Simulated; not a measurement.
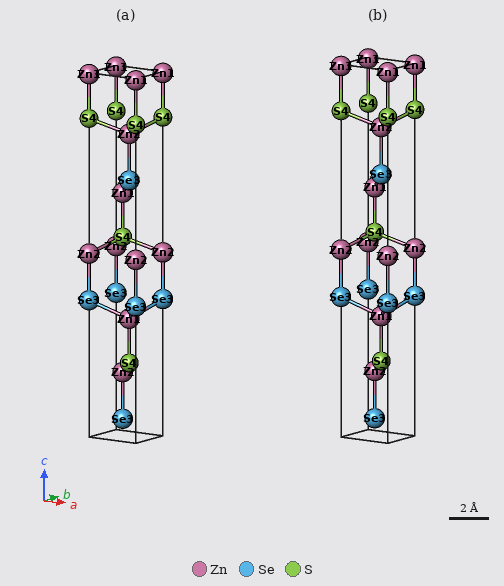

Left: a crystal of Zn$_{2}$SeS (built on the database structure type) at its r2SCAN-relaxed geometry. Right: the same structure after one change, at the same scale. The picture is a ball-and-stick view of the conventional cell (3 times the calculation's cell), seen slightly off an axis. Lengths and directions refer to the drawn axes.

Level of theory: DFT, HSE06, plane waves, PAW. Set-up: plane-wave cutoff 420 eV; k-point mesh 6 × 6 × 6; occupations fixed; no spin polarisation.

Question: Which change leads from the left to the right?

Answer: The cell is strained by +2.3 % along c and none across it (volume +2.3 %). The atoms were relaxed with r2SCAN under that strain, and this is a single point on that geometry.

Question: And its effect?

Answer: The energy changes by less than 1 meV per atom. Pressure: 1.4 GPa before, −0.2 GPa after. The principal stresses (compression positive) are −1.6 GPa along c and 0.4 GPa across it. The largest force is 0.02 eV/Å, on Se3. The band gap goes from 2.62 to 2.45 eV. Near-neighbour distances before and after: Se–Zn 2.454 → 2.488 Å, S–Zn 2.330 → 2.360 Å, Se–Zn 2.422 → 2.437 Å, S–Zn 2.369 → 2.382 Å. The space group stays R3m (No. 160).

Cost: two timed runs behind this (HSE06 single point; inputs of 4 atoms) took 3.5 min of wall time each, on 4 threads of Arm Neoverse V1. Launch command: `dft run input.yaml --threads 4 --pin off --max-ram 4608MiB --backend cpu --events-out ev --progress --plain --runs-dir out`. The hosts were shared, and the program was a development build.
